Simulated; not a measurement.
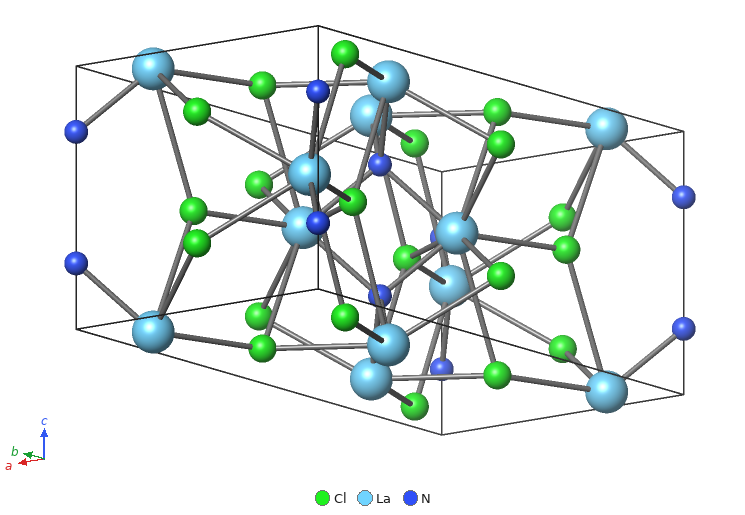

The image is a ball-and-stick drawing of a crystal, viewed from a general direction. Lines trace the edges of the conventional unit cell.

A stick is drawn for Cl–La up to 3.67 Å, La–N up to 2.98 Å (cut-off distances).

The composition is La2NCl3.

Question: What is Cl bonded to?

Answer: Each Cl has four La.

Question: What are the neighbours of La?

Answer: Each La has six Cl and two N.

Question: What kind of network do the bonds form?

Answer: The bonds build a three-dimensional framework.

The structure was taken from a structure listed in the Materials Project, with elements exchanged, so it need not be a known form of the compound. Earlier steps of the study may have refined or changed the cell and positions. An electronic-structure calculation with the program was run on it.

The PBE single point behind this (12 atoms in its input) took 4.8 s on 8 threads of Arm Neoverse V1, with a peak memory of 1.4 GiB. The host was shared with other jobs. The program was a development build.
